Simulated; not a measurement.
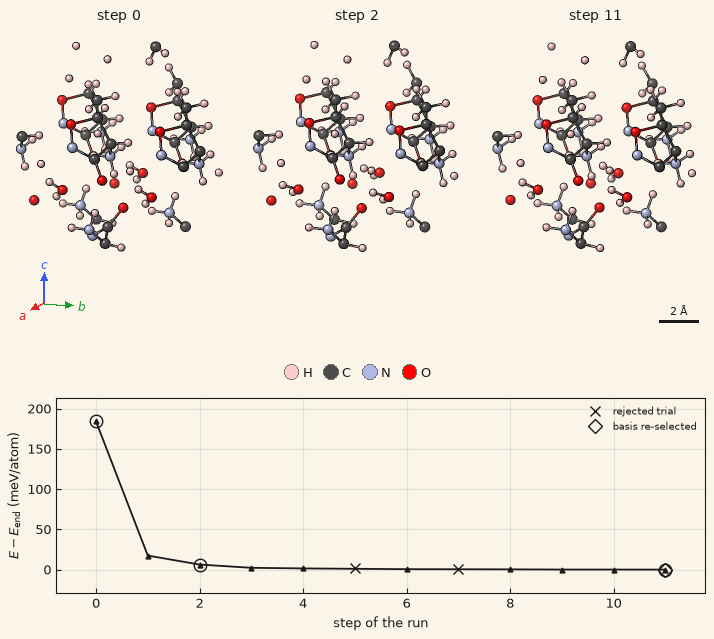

Frames of a relaxation of crystalline H$_{18}$C$_{8}$N$_{4}$O$_{5}$ (set up in C2) (coarse preliminary run), marked on the history of the run. Style: ball-and-stick. Shown: the atoms within 5.8 Å of the atom that moves most (axes of the conventional cell (2 times the calculation's cell) (origin shifted)), slightly off an axis. Lengths and directions refer to the drawn axes.

The calculation used DFT PBE+D3(BJ), scalar-relativistic, plane waves, PAW.

Input file:
```yaml
crystal:
  lattice:
    - [5.1505, -2.44345, 0.0]
    - [5.1505, 2.44345, 0.0]
    - [-0.2213642626, 0.0, 11.5078711265]
  atoms:
    - { symbol: H, position: [0.7906, 0.2966, 0.7698] }
    - { symbol: H, position: [0.7034, 0.2094, 0.2302] }
    - { symbol: H, position: [0.9469, 0.0209, 0.6081] }
    - { symbol: H, position: [0.9791, 0.0531, 0.3919] }
    - { symbol: H, position: [0.1066, 0.1566, 0.9357] }
    - { symbol: H, position: [0.8434, 0.8934, 0.0643] }
    - { symbol: H, position: [0.3695, 0.9315, 0.864] }
    - { symbol: H, position: [0.0685, 0.6305, 0.136] }
    - { symbol: H, position: [0.1924, 0.2564, 0.8303] }
    - { symbol: H, position: [0.7436, 0.8076, 0.1697] }
    - { symbol: H, position: [0.4062, 0.8662, 0.5393] }
    - { symbol: H, position: [0.1338, 0.5938, 0.4607] }
    - { symbol: H, position: [0.51, 0.884, 0.6651] }
    - { symbol: H, position: [0.116, 0.49, 0.3349] }
    - { symbol: H, position: [0.247, 0.183, 0.5995] }
    - { symbol: H, position: [0.817, 0.753, 0.4005] }
    - { symbol: H, position: [0.602, 0.498, 0.0415] }
    - { symbol: H, position: [0.502, 0.398, 0.9585] }
    - { symbol: C, position: [0.9158, 0.8922, 0.82773] }
    - { symbol: C, position: [0.1078, 0.0842, 0.17227] }
    - { symbol: C, position: [0.9698, 0.1034, 0.78026] }
    - { symbol: C, position: [0.8966, 0.0302, 0.21974] }
    - { symbol: C, position: [0.11195, 0.94875, 0.66448] }
    - { symbol: C, position: [0.05125, 0.88805, 0.33552] }
    - { symbol: C, position: [0.3412, 0.968, 0.61227] }
    - { symbol: C, position: [0.032, 0.6588, 0.38773] }
    - { symbol: "N", position: [0.07536, 0.63316, 0.77292] }
    - { symbol: "N", position: [0.36684, 0.92464, 0.22708] }
    - { symbol: "N", position: [0.17113, 0.11513, 0.85975] }
    - { symbol: "N", position: [0.88487, 0.82887, 0.14025] }
    - { symbol: O, position: [0.26027, 0.63321, 0.68695] }
    - { symbol: O, position: [0.36679, 0.73973, 0.31305] }
    - { symbol: O, position: [0.73235, 0.96769, 0.91014] }
    - { symbol: O, position: [0.03231, 0.26765, 0.08986] }
    - { symbol: O, position: [0.4447, 0.5553, 0.0] }
basis:
  ecutwfc: 420
kpoints:
  mp_grid: { grid: [4, 4, 2] }
hamiltonian:
  xc: pbe
  dispersion: d3bj
scf:
  occupations: { method: gaussian, width: 0.1 }
output:
  forces: true
  stress: true
  eigenvalues: true
relax:
  adjacent_minimum: "off"
  f_tol: 0.05
  max_steps: 70
  cell: { stress_tol: 0.5 }
```

Command:
```bash
dft run input.yaml --threads 8 --pin off --max-ram 16384MiB --backend cpu --events-out ev --progress --plain --runs-dir out
```

Q: What happens along the run?

A: The energy falls by 184 meV per atom in 8 accepted moves (11 points after the start). The largest force component goes from 9.4 to 0.021 eV/Å. Pressure: 20.10 GPa at the start and −0.01 GPa at the end. The line search rejected the trial steps at points 5, 7 of the run, counted from 0. At 1 point the geometry stayed and the basis and grid were re-selected for the new cell (energy shift of 0.1 meV per atom at most each time). The largest moves relative to the cell, 0.19 Å, are those of H9 and H10. H10 goes roughly along [−1 3 0]. By element the largest moves are H 0.19 Å, C 0.06 Å, O 0.05 Å, N 0.04 Å. The drawn cell changes as follows: a 10.301 → 10.318 Å (+0.2 %), b 4.887 → 4.889 Å (0.0 %), c 11.510 → 11.516 Å (+0.1 %), β 91.1° → 90.8°; the volume changes by +0.3 %. Among the contacts that change: H1–C21 0.921 → 1.096 Å, H11–C25 0.949 → 1.097 Å, H5–N29 0.922 → 1.054 Å, H14–C26 0.965 → 1.098 Å. Bond angles that change, for instance: H6–N30–H10 112.3° → 107.3°, H8–N30–H10 104.7° → 109.5°, H17–O35–H18 106.0° → 102.5°. The space group stays C2 (No. 5). The run took 72 s on 8 threads of Arm Neoverse V1 (shared host), peak memory 1.3 GiB. Energy changes below include the shifts from bases selected anew. From step 0 to 2: H atoms move most (0.31 Å), volume +2.5 %, energy −178 meV per atom. From step 2 to 11: H atoms move most (0.18 Å), volume −2.2 %, energy −6.3 meV per atom.

| step | E − E(0), meV/atom | largest force component, eV/Å | pressure, GPa | volume, Å³/atom | note |
| --- | --- | --- | --- | --- | --- |
| 0 | 0.00 | 9.3958 | 20.10 | 8.276 |  |
| 1 | -166.67 | 1.8956 | 4.73 | 8.151 |  |
| 2 | -177.80 | 0.7140 | 0.37 | 8.481 |  |
| 3 | -181.87 | 0.4582 | 0.68 | 8.333 |  |
| 4 | -182.63 | 0.3804 | -0.29 | 8.430 |  |
| 5 | -182.59 | 0.4054 | -0.01 | 8.356 | rejected |
| 6 | -183.57 | 0.1127 | -0.05 | 8.360 |  |
| 7 | -183.55 | 0.4993 | -0.44 | 8.328 | rejected |
| 8 | -183.79 | 0.0639 | -0.04 | 8.333 |  |
| 9 | -184.03 | 0.0766 | 0.08 | 8.279 |  |
| 10 | -184.03 | 0.0206 | 0.03 | 8.297 |  |
| 11 | -184.12 | 0.0206 | -0.01 | 8.297 | same geometry, new basis |
